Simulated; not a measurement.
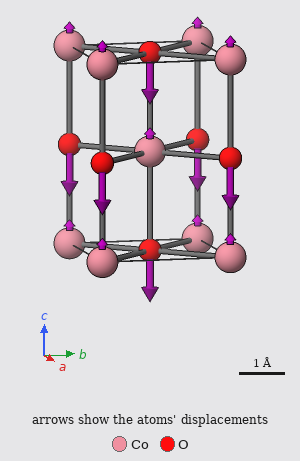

The lowest optical mode of solid CoO, space group I4/mmm (No. 139), at the zone centre. The purple arrows are the displacements of the atoms (eigenvector over the root of the mass), of arbitrary overall length and sign. A ball-and-stick model of the conventional cell (2 times the calculation's cell), seen slightly off an axis. Lengths and directions refer to the drawn axes.

Theory: DFT PBE+U, scalar-relativistic, plane waves, PAW.

Input
```yaml
crystal:
  lattice:
    - [-1.4988479147, 1.4988479147, 2.2653713856]
    - [1.4988479147, -1.4988479147, 2.2653713856]
    - [1.4988479147, 1.4988479147, -2.2653713856]
  atoms:
    - { symbol: Co, position: [0.0, 0.0, 0.0], spin: 2.84 }
    - { symbol: O, position: [0.5, 0.5, 0.0], spin: 0.26 }
basis:
  ecutwfc: 420
kpoints:
  mp_grid: { grid: [16, 16, 16] }
hamiltonian:
  xc: pbe
  hubbard: { sites: [{ species: Co, l: d, u_eff: 3.32 }] }
scf:
  occupations: { method: gaussian, width: 0.01 }
output:
  eigenvalues: true
  populations: true
magnetization:
  spin_polarized: true
phonons:
  method: dfpt
  eigenvectors: true
```

Run as
```bash
dft run input.yaml --threads 1 --pin off --max-ram 3072MiB --backend cpu --events-out ev --progress --plain --runs-dir out
```

Frequencies are those without the non-analytic (LO–TO) term.

Is the structure stable against all modes at this point?

Answer. Yes: this softest mode has a real frequency, and so have all others here. That speaks for this wave vector alone: the rest of the zone isn't judged here. This is the A₂u mode at 137 cm⁻¹, the lowest optical level, infrared-active by symmetry. The O sublattice moves against the Co sublattice, along c; it stretches the Co–O bonds (2.27 Å); the kinetic energy is shared as O 79 %, Co 21 %.

Time and hardware: a run of the PBE+U phonon calculation behind this took 9.5 min on one thread of Intel Xeon Platinum 8488C (Sapphire Rapids), with a peak memory of 1.8 GiB. The host was shared, and the program was a development build.
